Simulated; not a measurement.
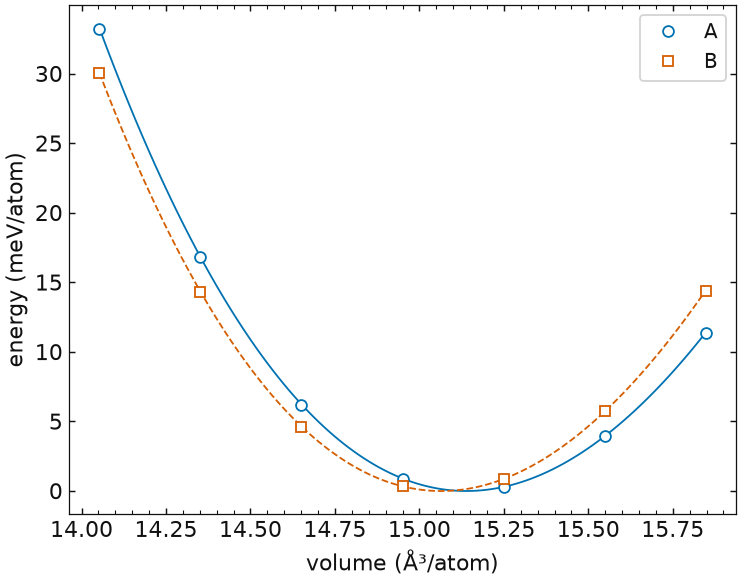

The figure compares two calculations of the energy against volume, each curve from its own zero. The first is for Si, space group I4_1/amd (No. 141).

The cell holds 2 atoms.

Computed with an electronic-structure code: plane-wave DFT, no spin polarisation; energies at scaled volumes of the given cell, shape and fractions fixed, counted from the fit's minimum, third-order Birch-Murnaghan fit. Level: PBE0.

```tsv
setting	value
k mesh	8×8×8
occupations	Fermi–Dirac
smearing width	0.05 eV
potentials	built-in PAW
wave cutoff	420 eV
density cutoff	1680 eV
```

In the second, the level changes from PBE0 to HSE06.

Which of A and B is the second calculation, and what did the change do?

Answer. A. The equilibrium volume rises from 15.06 to 15.14 Å³/atom (+0.5 %) and the bulk modulus falls from 125 to 120 GPa (−4.0 %).

For both, limits of the calculation: shape and atomic fractions are frozen while scaling, which makes layered, chain and framework solids too stiff.

V0 and the bulk modulus come from third-order Birch–Murnaghan fits.

Timing: 16 timed runs behind this (inputs of 2 atoms) needed 18 s to 5.3 min of wall time each (median 28 s), on 2 threads of AMD EPYC 7R13 (Zen 3), plus one NVIDIA H100 GPU for 14 of the runs. The hosts were shared, so the times are rough. The program was a development build.
